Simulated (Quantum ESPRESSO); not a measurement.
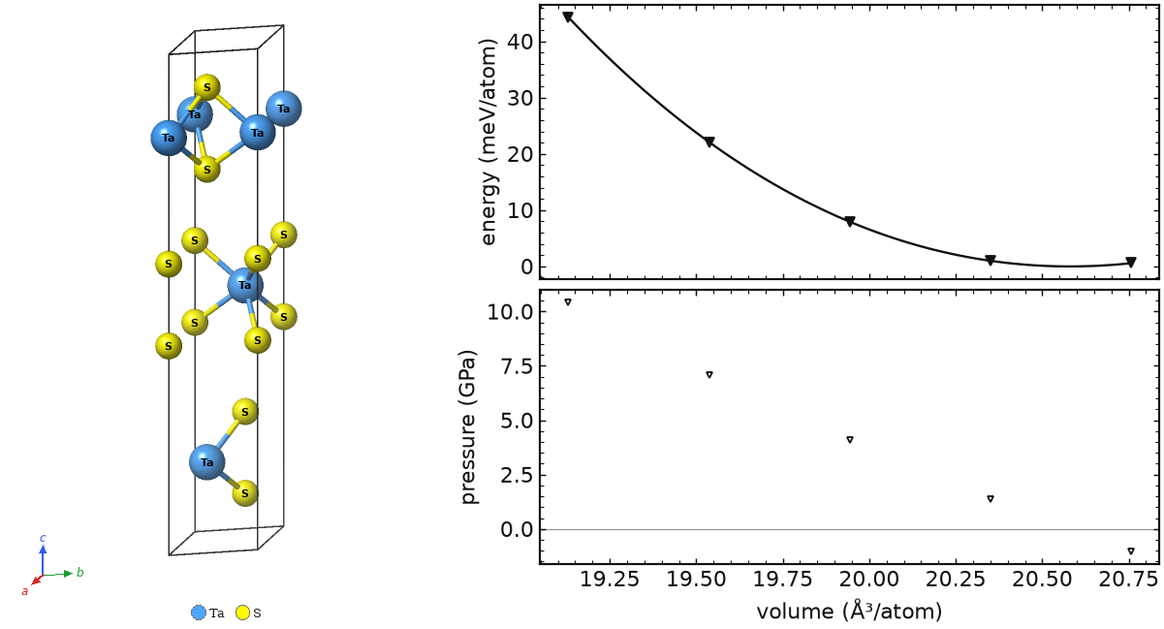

Plotted: energy and pressure against volume for TaS₂, space group R3m (No. 160). The conventional cell is drawn beside the plot.

Cell as given: a = 6.615 Å, b = 6.615 Å, c = 6.615 Å, α = 29.22°, β = 29.22°, γ = 29.22°; 3 atoms.

Calculation (Quantum ESPRESSO 7.5): plane-wave DFT, no spin polarisation; energies at scaled volumes of the given cell, shape and fractions fixed, counted from the fit's minimum, third-order Birch-Murnaghan fit. Level: PBE.

k mesh 9×9×9; occupations Fermi–Dirac; smearing width 0.05 eV; potentials SSSP 1.3 efficiency PBE; wave cutoff 748.3 eV; density cutoff 5987 eV.

### How stiff is the solid, and where is its volume at rest?

A third-order Birch–Murnaghan fit gives V0 = 20.58 Å³/atom, B0 = 122 GPa and B′ = 4.2.

### How does the pressure vary with volume?

It falls from 10.42 GPa at volume 19.13 Å³/atom to −1.05 GPa at 20.76 Å³/atom, and changes sign near 20.58 Å³/atom.

Keep in mind: the atomic fractions, and in a volume scan the shape, are frozen while scaling, which makes layered, chain and framework solids too stiff.

The computed values:

```tsv
volume (Å³/atom)	energy (meV/atom)	pressure (GPa)
19.13	44.30	10.42
19.54	22.10	7.09
19.94	7.93	4.09
20.35	0.99	1.39
20.76	0.58	-1.05
```

Run time: the PBE equation of state behind this (3 atoms in its input) took 23 min of wall time on one thread of Arm Neoverse V1. The command was `OMP_NUM_THREADS=1 pw.x -in pw.in > pw.out`. The host was shared, so the time is rough.
